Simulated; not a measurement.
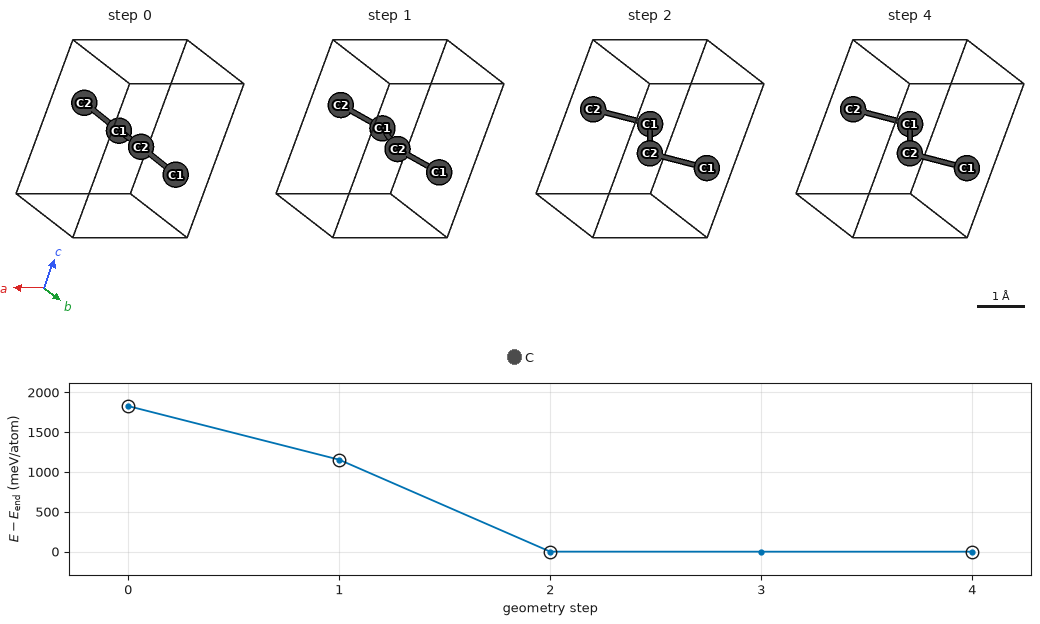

Frames of a relaxation of a crystal of C (set up in P-1), marked on the history of the run. The picture is a ball-and-stick view of the cell of the calculation, reduced to other axes, seen from a free direction. Lengths and directions refer to the drawn axes.

Case: all atoms moved at random, sigma 0.4 Å for each component, cell strained at random, sigma 0.01; relaxed back.

Computed with an electronic-structure code, DFT LDA, scalar-relativistic, plane waves, PAW.

Input
```yaml
crystal:
  lattice:
    - [1.2340257742, 0.7073000252, 3.2902288568]
    - [-1.2280929087, 0.691979821, 3.2913057702]
    - [-0.0103012533, -1.4155018856, 3.2942306576]
  atoms:
    - { symbol: C, position: [0.1969607982, 0.0366801627, 0.2321789326] }
    - { symbol: C, position: [0.8030392018, 0.9633198373, 0.7678210674] }
basis:
  ecutwfc: 420
kpoints:
  mp_grid: { grid: [12, 12, 12] }
hamiltonian:
  xc: lda
scf:
  occupations: { method: gaussian, width: 0.05 }
output:
  forces: true
  stress: true
  eigenvalues: true
relax:
  adjacent_minimum: "off"
  f_tol: 0.01
  max_steps: 80
```

Launched with:
```bash
dft run input.yaml --threads 2 --pin off --max-ram 5120MiB --backend cpu --events-out ev --progress --plain --runs-dir out
```

Q: What happens along the run?

A: The largest moves, 0.28 Å, are those of C1 and C2. C1 goes along [−3 −1 1]. The lattice vectors keep their values. Among the contacts that change: C1–C2 1.927 → 1.413 Å, C1–C2 (another image) 1.181 → 1.412 Å, C1–C2 (another image) 1.353 → 1.423 Å. New near contacts form: C1–C2 (1.93 → 1.41 Å). Bond angles that change, for instance: C2–C1–C2 152.2° → 120.4°. The space group, which depends on the tolerance, stays P-1 (No. 2). After 4 geometry steps the energy has fallen by 1830 meV per atom. Largest force component: 11 eV/Å at the start, 0.00031 eV/Å at the end. Cost: 31 s on 2 threads of Intel(R) Xeon(R) Platinum 8259CL CPU @ 2.50GHz (Skylake/Cascade Lake) (shared host), peak memory 0.49 GiB. From step 0 to 1: C atoms move most (0.09 Å), energy −674 meV per atom. From step 1 to 2: C atoms move most (0.19 Å), energy −1155 meV per atom. From step 2 to 4: energy −0.5 meV per atom.

```csv
step,"E − E(0), meV/atom","largest force component, eV/Å"
0,0.00,11.4608
1,-673.73,6.1980
2,-1829.18,0.2427
3,-1829.72,0.0132
4,-1829.72,0.0003
```
